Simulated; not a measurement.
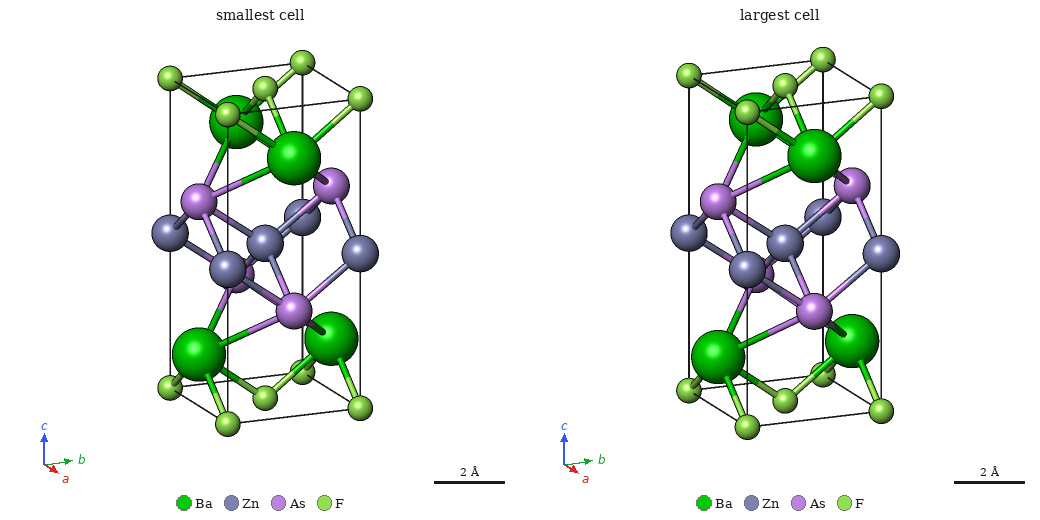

BaZnAsF, space group P4/nmm (No. 129), relaxed (cell and atoms, zero pressure) with four choices of dispersion term on top of PBEsol; the smallest and the largest of the relaxed conventional cells are drawn to one scale (sticks follow a distance rule). The start was a structure listed in the Materials Project.

Alike in all runs: unnamed code; functional PBEsol; potentials built-in PAW; cutoff 420 eV; k mesh 6 × 6 × 3 on the run's cell of 8 atoms; occupations fermi-dirac, width 0.05 eV; no spin polarisation; no spin-orbit coupling.

| level | volume (Å³/atom) | a (Å) | c (Å) | gap (eV) |
| --- | --- | --- | --- | --- |
| D4 | ? | ? | ? | ? |
| D3(BJ)-ATM | 19.94 | 4.152 | 9.254 | 0.20 |
| none | 20.67 | 4.195 | 9.399 | 0.22 |
| D3(BJ) | 19.85 | 4.147 | 9.234 | 0.20 |

> Fill in the row of D4.

Volume 20.28 Å³/atom; a 4.171 Å; c 9.327 Å; gap 0.22 eV. That is between D3(BJ)-ATM and none in volume.

> Order the levels by the relaxed volume, smallest first.

D3(BJ) (19.85 Å³/atom), D3(BJ)-ATM (19.94 Å³/atom), D4 (20.28 Å³/atom), none (20.67 Å³/atom). Rows within a few tenths of a per cent can't be told apart.

Gaps are the least found among the computed k-points; where the band edges lie elsewhere, the true gap is smaller, at times by an eV.

Caveat: the plane-wave basis is chosen anew once the cell has moved, so the energies of steps on either side of that aren't comparable; the relaxed volumes lie -11 to -7 % from the starting cell; semilocal functionals give gaps below the measured ones; gaps of a few tenths of an eV or less are fragile: at this level of theory the bands may already be inverted off the mesh, while measured gaps, where the compound is known, are often wider than semilocal functionals give.

Time and hardware: 4 timed runs behind this (inputs of 8 atoms) needed 42 to 46 s of wall time each, on 4 threads of Arm Neoverse V1. For example: PBEsol+D3(BJ) cell relaxation, 42 s; PBEsol+D4 cell relaxation, 44 s; PBEsol cell relaxation, 46 s. Launch command: `dft run input.yaml --threads 4 --pin off --max-ram 11264MiB --backend cpu --events-out ev --progress --plain --runs-dir out`. This isn't a like-for-like benchmark. The hosts were shared, and the program was a development build.
